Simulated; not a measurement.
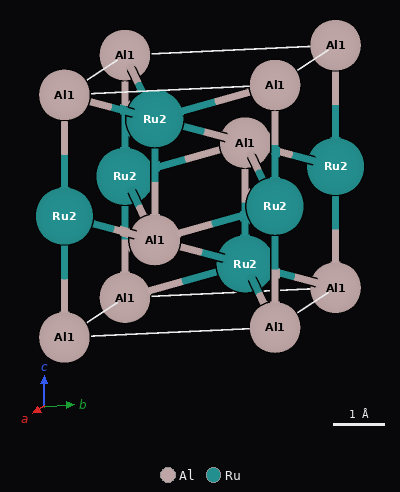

Fig. 1: The input geometry of run 1 (ball-and-stick view of the cell 3 times as large as that of the calculation, set on its symmetry axes, seen slightly off an axis; atoms are numbered from 1 in the order of the input). Near neighbours in the crystal (not all of them lie inside the picture): Al has 8 Ru at 2.47 to 2.63 Å; Ru has 8 Al at 2.47 to 2.63 Å.

## What a change does: single-point calculation on AlRu

System: AlRu (2 atoms in the cell).
Method of run 1: DFT r2SCAN, scalar-relativistic, plane waves, PAW, no spin polarisation.

The structure derives from an entry of the Crystallography Open Database. Text and figures count atoms from 1; the logs count them from 0 in places.

Input, run 1:
```yaml
crystal:
  lattice:
    - [2.9933367248, -0.0715131641, -0.0715131641]
    - [-0.0715131641, 2.9933367248, -0.0715131641]
    - [-0.0715131641, -0.0715131641, 2.9933367248]
  atoms:
    - { symbol: Al, position: [0.0, 0.0, 0.0] }
    - { symbol: Ru, position: [0.5, 0.5, 0.5] }
basis:
  ecutwfc: 500
kpoints:
  mp_grid: { grid: [22, 22, 22] }
hamiltonian:
  xc: r2scan
scf:
  occupations: { method: gaussian, width: 0.15 }
output:
  forces: true
  stress: true
  eigenvalues: true
  write_density: true
  write_potential: true
  elf: true
  volumetric_format: npy
```

Command:
```bash
dft run input.yaml --threads 1 --pin off --max-ram 2560MiB --backend cpu --events-out ev --progress --plain --runs-dir out
```

Hardware: 1 thread of Intel Xeon @ 2.70GHz, 189 GiB of memory available, shared host.

Output, shortened to warnings, some set-up lines, iterations and results (run 1):
```
Basis set: ecut = 500 eV, 691 PW (Γ), exchange–correlation on 96×96×96 points (64 copies of the dense FFT grid, shifted against one another)
Symmetry: 12 space group operations
k-points: 1024 of 10648
Initial density: superposition of atomic densities (neutral atoms: chi_scale 0, normalization atom), corrected by the library's trained network
[...]
SCF iter   1: F=—  HF=-6432.444617 eV  |F-HF|=—  |Δ(HF+E_count)|=         —  Δρ=7.07e-3  dr2=6.17e-3  dr2_τ=2.28e-2  ethr=1.77e-3  ⟨swp⟩=4.9  Hψ=76468  notcnv=0
SCF iter   2: F=—  HF=-6432.463812 eV  |F-HF|=—  |Δ(HF+E_count)|=   1.92e-2  Δρ=4.03e-3  dr2=2.71e-3  dr2_τ=7.26e-5  ethr=3.25e-5  ⟨swp⟩=2.0  Hψ=32339  notcnv=0
SCF iter   3: F=—  HF=-6432.464589 eV  |F-HF|=—  |Δ(HF+E_count)|=   7.77e-4  Δρ=4.03e-3  dr2=6.08e-3  dr2_τ=4.53e-4  ethr=1.43e-5  ⟨swp⟩=2.0  Hψ=19940  notcnv=0
SCF iter   4: F=—  HF=-6432.463258 eV  |F-HF|=—  |Δ(HF+E_count)|=   1.33e-3  Δρ=4.74e-4  dr2=2.61e-5  dr2_τ=7.85e-6  ethr=1.43e-5  ⟨swp⟩=2.7  Hψ=22849  notcnv=0
SCF iter   5: F=—  HF=-6432.463261 eV  |F-HF|=—  |Δ(HF+E_count)|=   2.59e-6  Δρ=1.68e-4  dr2=7.40e-6  dr2_τ=4.50e-7  ethr=1.37e-7  ⟨swp⟩=2.6  Hψ=25382  notcnv=0
SCF iter   6: F=-6432.463261 eV  HF=-6432.463261 eV  |F-HF|=1.26e-8  |Δ(HF+E_count)|=   1.69e-7  Δρ=1.74e-5  dr2=2.95e-8  dr2_τ=7.86e-9  ethr=5.26e-10  ⟨swp⟩=7.5  Hψ=95099  …
SCF 1 converged in 6 iterations: F = -6432.463261 eV  dr2 = 2.95e-8
SCF converged after 6 iterations
Free energy (F): -6432.463261 eV
Harris-Foulkes:  -6432.463261 eV  (|F-HF|=1.26e-8)
Internal energy: -6432.445488 eV  (E = F + TS)
E sigma→0 (E₀):  -6432.454374 eV
Entropy (-TS):   -0.017773 eV (-8.887 meV/atom)
Fermi energy:    15.965778 eV
--- Per-component energies (eV) ---
  E_band       = -136.395600
  E_kinetic    = 543.434914
  E_local      = -1797.984642  (includes V_loc(G=0)·N_el)
  E_nonlocal   = 354.024499
  E_hartree    = 639.255740
  E_xc         = -222.887072
  E_vxc        = -301.394332  (∫ρ·V_xc dr)
  E_paw        = -3953.280383  (= ΣΔE_a)
  E_vpaw       = -233.600362  (= ΣTr[D̂ρ^β])
  E_aug_tail   = 0.000095  (compensation charges beyond the density's cutoff)
  E_vtau       = 20.617814  (kinetic-family band-sum trace: ∫τ·v_τ [+ j·A + Jᵃ·Aᵃ] dr)
  E_ewald      = -1994.637575
  E_core_change = -0.371064  (= ΣΔE_core)
  E_smearing   = -0.017773  (= −TS)
  E_closure    = -0.000000  (closes the sum)
  Σ components = -6432.463261   (vs F -6432.463261, Δ=0.00e0)
--- Forces (eV/Å), atoms counted from 1 ---
  atom   1  Al    -0.00000000    -0.00000000     0.00000000
  atom   2  Ru     0.00000000     0.00000000     0.00000000
  max |Σ_I F_I| component: 1.68e-29 eV/Å
--- Stress (GPa, compression-positive) ---
       -0.840573       7.505141       7.505141
        7.505141      -0.840573       7.505141
        7.505141       7.505141      -0.840573
  P = ⅓ Tr σ = -0.8406 GPa (-8.406 kbar)
```

The input of run 2 differs as follows (lines with − go, lines with + come):
```diff
-basis:
-  ecutwfc: 500
+  eigensolver: { kind: davidson }
-  write_density: true
-  write_potential: true
-  elf: true
-  volumetric_format: npy
+accuracy: low
```

How does run 2 compare with run 1?

The energy doesn't change within 0.01 meV per atom. The number of SCF iterations is the same.

Output, shortened to warnings, some set-up lines, iterations and results (run 2):
```
Basis set: ecut = 500 eV, 691 PW (Γ), exchange–correlation on 72×72×72 points (27 copies of the dense FFT grid, shifted against one another)
Symmetry: 12 space group operations
k-points: 1024 of 10648
Initial density: superposition of atomic densities (neutral atoms: chi_scale 0, normalization atom), corrected by the library's trained network
[...]
SCF iter   1: F=—  HF=-6432.444140 eV  |F-HF|=—  |Δ(HF+E_count)|=         —  Δρ=6.99e-3  dr2=6.11e-3  dr2_τ=2.28e-2  ethr=1.77e-3  ⟨swp⟩=6.4  Hψ=59459  notcnv=0
SCF iter   2: F=—  HF=-6432.463815 eV  |F-HF|=—  |Δ(HF+E_count)|=   1.97e-2  Δρ=4.06e-3  dr2=2.72e-3  dr2_τ=6.80e-5  ethr=3.22e-5  ⟨swp⟩=3.1  Hψ=32824  notcnv=0  defer=31
SCF iter   3: F=—  HF=-6432.464572 eV  |F-HF|=—  |Δ(HF+E_count)|=   7.57e-4  Δρ=3.99e-3  dr2=6.00e-3  dr2_τ=4.34e-4  ethr=1.43e-5  ⟨swp⟩=3.3  Hψ=30462  notcnv=0  defer=4
SCF iter   4: F=—  HF=-6432.463261 eV  |F-HF|=—  |Δ(HF+E_count)|=   1.31e-3  Δρ=5.19e-4  dr2=2.95e-5  dr2_τ=1.04e-5  ethr=1.51e-7  ⟨swp⟩=3.5  Hψ=57839  notcnv=0  defer=1
SCF iter   5: F=—  HF=-6432.463262 eV  |F-HF|=—  |Δ(HF+E_count)|=   1.37e-7  Δρ=1.83e-4  dr2=8.40e-6  dr2_τ=5.31e-7  ethr=1.51e-7  ⟨swp⟩=2.9  Hψ=26557  notcnv=0  defer=1
SCF iter   6: F=-6432.463261 eV  HF=-6432.463261 eV  |F-HF|=1.46e-8  |Δ(HF+E_count)|=   8.16e-8  Δρ=2.08e-5  dr2=5.94e-8  dr2_τ=1.12e-8  ethr=4.42e-8  ⟨swp⟩=2.6  Hψ=24930  …
SCF 1 converged in 6 iterations: F = -6432.463261 eV  dr2 = 5.94e-8
  Residual-converged pass: ⟨swp⟩=4.0  Hψ=40357  notcnv=0  max |occ|·‖R‖ = 6.5e-6 eV (tolerance 6.7e-6 eV)  dr2=3.21e-8  dr2_τ=1.17e-8  dr2_onsite=3.96e-9  max |Δocc| = 3.3e-8
SCF converged after 6 iterations
Free energy (F): -6432.463261 eV
Harris-Foulkes:  -6432.463261 eV  (|F-HF|=1.46e-8)
Internal energy: -6432.445488 eV  (E = F + TS)
E sigma→0 (E₀):  -6432.454375 eV
Entropy (-TS):   -0.017773 eV (-8.887 meV/atom)
Fermi energy:    15.965763 eV
--- Per-component energies (eV) ---
  E_band       = -136.395783
  E_kinetic    = 543.435834
  E_local      = -1797.992054  (includes V_loc(G=0)·N_el)
  E_nonlocal   = 354.026797
  E_hartree    = 639.260747
  E_xc         = -222.887081
  E_vxc        = -301.394382  (∫ρ·V_xc dr)
  E_paw        = -3953.281189  (= ΣΔE_a)
  E_vpaw       = -233.601248  (= ΣTr[D̂ρ^β])
  E_aug_tail   = 0.000095  (compensation charges beyond the density's cutoff)
  E_vtau       = 20.617848  (kinetic-family band-sum trace: ∫τ·v_τ [+ j·A + Jᵃ·Aᵃ] dr)
  E_ewald      = -1994.637575
  E_core_change = -0.371064  (= ΣΔE_core)
  E_smearing   = -0.017773  (= −TS)
  E_closure    = -0.000000  (closes the sum)
  Σ components = -6432.463261   (vs F -6432.463261, Δ=0.00e0)
--- Forces (eV/Å), atoms counted from 1 ---
  atom   1  Al     0.00000000    -0.00000000    -0.00000000
  atom   2  Ru     0.00000000     0.00000000     0.00000000
  max |Σ_I F_I| component: 1.63e-29 eV/Å
--- Stress (GPa, compression-positive) ---
       -0.840466       7.505199       7.505199
        7.505199      -0.840466       7.505199
        7.505199       7.505199      -0.840466
  P = ⅓ Tr σ = -0.8405 GPa (-8.405 kbar)
settings of this run that can trade accuracy for cost: accuracy: low. Do not mix this run's numbers with those of runs without the same settings; the input reference describes each key
```

The two runs side by side:

| quantity | run 1 | run 2 |
| --- | --- | --- |
| outcome | converged | converged |
| free energy per atom (eV) | −3216.2316 | −3216.2316 |
| energy per atom, smearing taken to zero (eV) | −3216.2272 | −3216.2272 |
| gap on the mesh (eV) | 0.00 | 0.00 |
| pressure (GPa) | −0.84 | −0.84 |
| largest force (eV/Å) | 0.000 | 0.000 |
| SCF iterations | 6 | 6 |
| irreducible k-points | 1024 | 1024 |
| plane waves at Γ | 691 | 691 |
| wall time (shared host) | 48 s | 44 s |

For run 2: These settings are looser than, or depart from, a standard set-up, so the numbers are not reference values for this system. The input asks for low accuracy.
